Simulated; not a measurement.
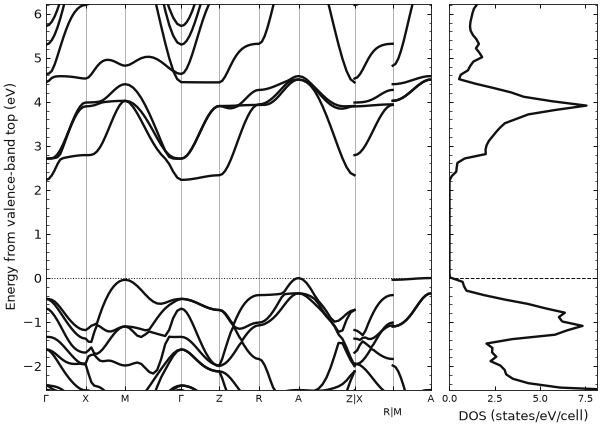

Band structure and density of states. Energies are counted from the top of the valence band.

Which of these calculations gave it?
A. BaTiO3, space group P4mm, 5 atoms in the cell; r2SCAN
B. AlN, space group F-43m (No. 216), 2 atoms in the cell; PBE0
C. Ru, space group P6_3/mmc (No. 194), 2 atoms in the cell; PBEsol
D. SiO2, space group P2_1 (No. 4), 12 atoms in the cell; LDA

A. The bands leave a gap. The gap along this path is 2.23 eV and indirect, from the valence-band top at A to the conduction-band bottom at Γ; the smallest direct gap is 2.70 eV, at Γ. The top valence level at A is a single band, not degenerate (spin aside). The top valence band spans 1.3 eV and the lowest conduction band 2.3 eV. A primitive tetragonal lattice: the path Γ–X–M–Γ–Z–R–A–Z|X–R|M–A runs through the special points of its Brillouin zone.

DFT r2SCAN, scalar-relativistic, plane waves, PAW, no spin polarisation, 8×8×8 k mesh, 500 eV cutoff, Gaussian smearing of 0.02 eV.

Cost: 4 timed runs behind this (inputs of 2 to 12 atoms) took 38 s to 2.6 min of wall time each, on 1 to 2 threads of various AMD EPYC, Arm Neoverse and Intel Xeon processors. The hosts were shared with other jobs. The program was a development build.
